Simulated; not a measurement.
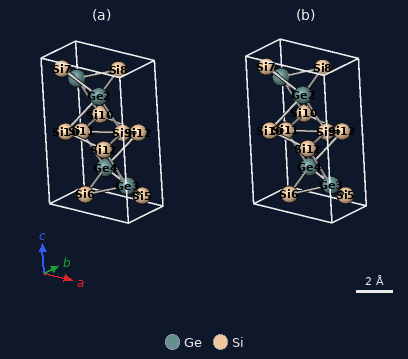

The structure of solid Si$_{2}$Ge (set up in Cmcm) before (left) and after (right) a relaxation, at one scale.

The picture is a ball-and-stick view of the cell of the calculation, seen slightly off an axis.

Case: 4 of 4 Ti sites taken by Ge, cell and atoms relaxed.

The calculation used an electronic-structure code, DFT PBE, scalar-relativistic, plane waves, PAW.

Input
```yaml
crystal:
  lattice:
    - [3.4821317335, 0.0, -3.4969244427]
    - [3.4821317335, 0.0, 3.4969244427]
    - [-1.7410658667, -8.6216374905, 0.0]
  atoms:
    - { symbol: Ge, position: [0.0687675483, 0.8187675483, 0.7750701931] }
    - { symbol: Ge, position: [0.5687675483, 0.3187675483, 0.7750701931] }
    - { symbol: Ge, position: [0.9312324517, 0.1812324517, 0.2249298069] }
    - { symbol: Ge, position: [0.4312324517, 0.6812324517, 0.2249298069] }
    - { symbol: Si, position: [0.8998491904, 0.6498491904, 0.0993967615] }
    - { symbol: Si, position: [0.3998491904, 0.1498491904, 0.0993967615] }
    - { symbol: Si, position: [0.1001508096, 0.3501508096, 0.9006032385] }
    - { symbol: Si, position: [0.6001508096, 0.8501508096, 0.9006032385] }
    - { symbol: Si, position: [0.7572077882, 0.5072077882, 0.5288311527] }
    - { symbol: Si, position: [0.2572077882, 1.0072077882, 0.5288311527] }
    - { symbol: Si, position: [0.2427922118, 0.4927922118, 0.4711688473] }
    - { symbol: Si, position: [0.7427922118, -0.0072077882, 0.4711688473] }
basis:
  ecutwfc: 420
kpoints:
  mp_grid: { grid: [8, 8, 6] }
hamiltonian:
  xc: pbe
scf:
  occupations: { method: gaussian, width: 0.1 }
output:
  forces: true
  stress: true
  eigenvalues: true
relax:
  adjacent_minimum: "off"
  f_tol: 0.015
  max_steps: 60
  cell: { stress_tol: 0.15 }
```

Run as
```bash
dft run input.yaml --threads 2 --pin off --max-ram 5120MiB --backend cpu --events-out ev --progress --plain --runs-dir out
```

What changed between the two?

Answer. After 4 accepted moves (5 points after the start) the energy has fallen by 0.7 meV per atom. The largest force component goes from 0.036 to 0.0065 eV/Å. The pressure goes from −0.13 to −0.01 GPa. The SCF was repeated once at an unchanged geometry on a basis and grid sized afresh for the cell, which shifted the energy by less than 0.05 meV per atom at most. The largest moves relative to the cell, 0.012 Å, are those of Ge1, Ge2, Ge3 and Ge4. Ge3 goes along +c. Largest moves by element: Ge 0.012 Å, Si 0.009 Å. The drawn cell changes as follows: a = b 4.935 → 4.905 Å (−0.6 %), c 8.796 → 8.901 Å (+1.2 %), α 98.0° → 97.7°, β 98.0° → 97.7°; the volume changes by +0.1 %. Some distances before and after: Ge1–Si9 2.746 → 2.761 Å, Si10–Si11 2.517 → 2.504 Å, Si5–Si7 2.448 → 2.444 Å. Within 0.06 Å the space group is Cmcm at the start and Cmcm at the end; at a tighter tolerance it can be lower.

The PBE cell relaxation behind this (12 atoms in its input) took 5 min on 2 threads of Arm Neoverse V1, with a peak memory of 1.2 GiB. The host was shared, so the time is rough. The program was a development build.
